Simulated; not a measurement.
The cell of K₂WO₄ (C2/m, No. 12). The cell is taken from coordinates from a relaxation (final pressure about 1.1 GPa) with the program, DFT, PAW plane waves, pbe.

Space group C2/m (No. 12). a = 12.439 Å, b = 6.129 Å, c = 7.590 Å, α = 90.00°, β = 115.96°, γ = 90.00°
```csv
atom,site,symmetry,x,y,z
O,4i,m,0.3344,0.0000,0.3849
W,4i,m,0.1767,0.0000,0.2277
O,4i,m,0.0892,0.0000,0.3632
O,8j,1,0.1428,0.2384,0.0763
K,4i,m,0.3452,0.5000,0.2524
K,4i,m,0.0088,0.5000,0.2345
```

At each point the valence sum V of a K+ ion is computed from the anions within 5 Å (s = exp((R0 − d)/b), R0 fitted to published crystal structures with b = 0.37 Å; R0: K+–O 2.088 Å). Points too close to the other cations are excluded (2.8 Å from W). The other K+ ions are ignored. This is an empirical screen for pathways, not an energy calculation.

> Along which directions could K+ move by this screen (counting the regions that come within 0.6 Å of a K site)?

From a mismatch of about 0.60 v.u. the regions form one-dimensional channels along [010]. No second or third dimension opens below 0.7 v.u. These are grid estimates, good to about 0.1 v.u.

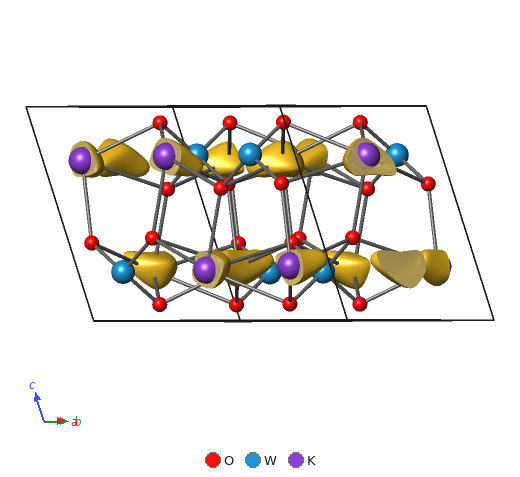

Bond-valence mismatch map for K+ in K2WO4 (C2/m): the yellow surface encloses the points where |V − 1| < 0.4 v.u. (1×1×1 cells, view from a free direction). Pale faces close the region where the drawn box cuts it.

> What is the valence sum at the K sites themselves?

Between 0.93 and 0.96 v.u., against the formal 1.

Time and hardware: the run behind this (14 atoms in its input) took 3.2 min on 2 threads of Intel Xeon Platinum 8259CL (Skylake/Cascade Lake), with a peak memory of 0.82 GiB. Launch command: `dft run input.yaml --threads 2 --pin off --max-ram 2560MiB --backend cpu --events-out ev --progress --plain --runs-dir out`. The host was shared, and the program was a development build.
